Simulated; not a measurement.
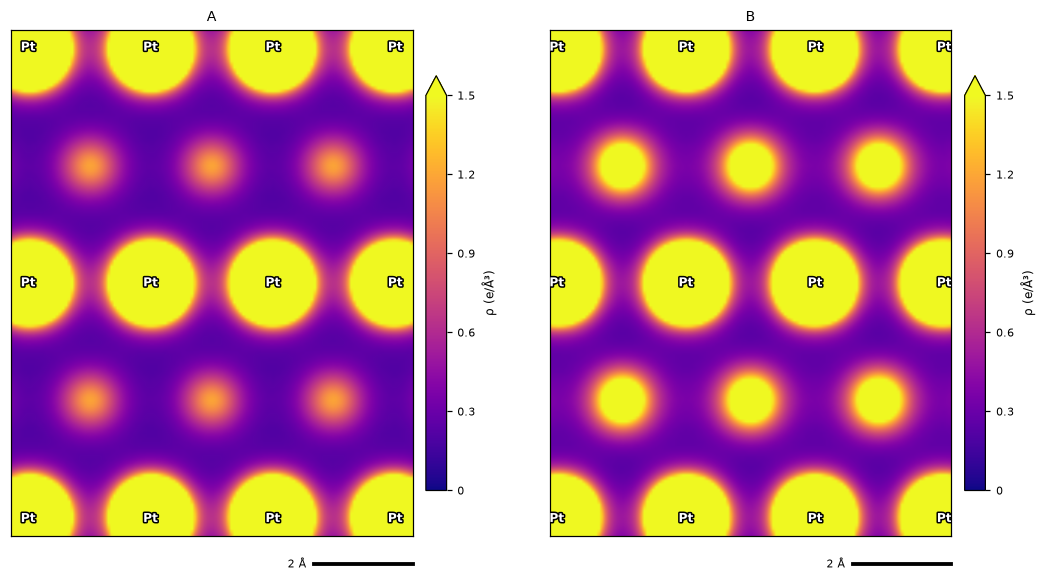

Pt. The valence charge density (pseudo) of two cells that differ in size and shape, on the (010) plane of each (indices in the axes of the calculation cell), at one length scale and on one colour scale; one has 14.2 and the other 16.3 Å³ an atom.

Computed with DFT PBE, scalar-relativistic, plane waves, PAW.

In a PAW calculation such maps are meaningful between the atoms, not at the nuclei.

The larger cell:

```yaml
crystal:
  lattice:
    - [2.48269, 0.00000, 0.00000]
    - [-1.24134, 2.74731, 0.00000]
    - [0.00000, 0.00000, 4.78138]
  atoms:
    - { symbol: Pt, position: [0.66667, 0.33333, 0.75000] }
    - { symbol: Pt, position: [0.33333, 0.66667, 0.25000] }
```

The smaller cell: a = 2.621 Å, b = 2.621 Å, c = 4.781 Å, α = 90.00°, β = 90.00°, γ = 120.00°.

**Which is the denser cell? Describe the effect of the change.**

Panel B is the smaller cell, by 13 % in volume. From the larger cell to the smaller, the shortest Pt–Pt contact goes from 2.48 to 2.62 Å, and the density at its midpoint from 0.64 to 0.5 e/Å³; the pressure goes from 5 to 36 GPa.

Timing: of two timed runs behind this (PBE single point; inputs of 2 atoms), the shorter took 3.6 s of wall time and the longer 10 s, on one thread of Intel Xeon 6975P-C (Granite Rapids). The hosts were shared, and the program was a development build.
